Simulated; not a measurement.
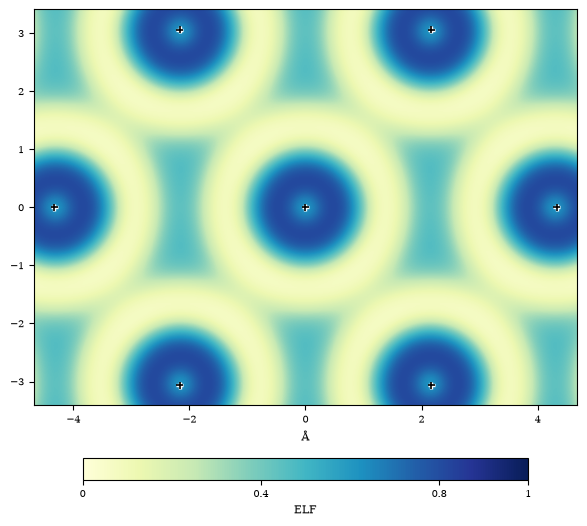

The ELF on a plane through atoms (crosses mark nuclei in the plane).

Level of theory: Kohn-Sham DFT of a periodic cell, PBEsol, built-in PAW.

Candidates:
A. Eu, a = 4.51 Å, b = 4.51 Å, c = 4.51 Å, α = 90.00°, β = 90.00°, γ = 90.00°. Space group Im-3m; computed pressure about −2 GPa in this cell; no Hubbard U on the f states and no spin–orbit coupling; spin-polarised.
B. Yb, a = 4.33 Å, b = 4.33 Å, c = 4.33 Å, α = 90.00°, β = 90.00°, γ = 90.00°. Space group Im-3m; a cell that goes back to a database of computed crystals (as listed there, or changed since), not necessarily the ambient phase; computed pressure about −4 GPa in this cell; no Hubbard U on the f states and no spin–orbit coupling; the program warned that a starting moment wasn't kept; spin-polarised, but the moments vanished.

Which candidate gave the map?

Answer. Candidate B: Yb on the (101̄) plane of the conventional cell, which holds Yb. Yb–Yb (3.75 Å): the ELF is about 0.20 at the midpoint: no shared electron pair shows on this line.

Of two timed runs behind this (PBEsol single point), the shorter took 3.5 s of wall time and the longer 6.3 s, on one thread of Intel Xeon at 2.3 GHz. The hosts were shared, so the times are rough. The program was a development build.
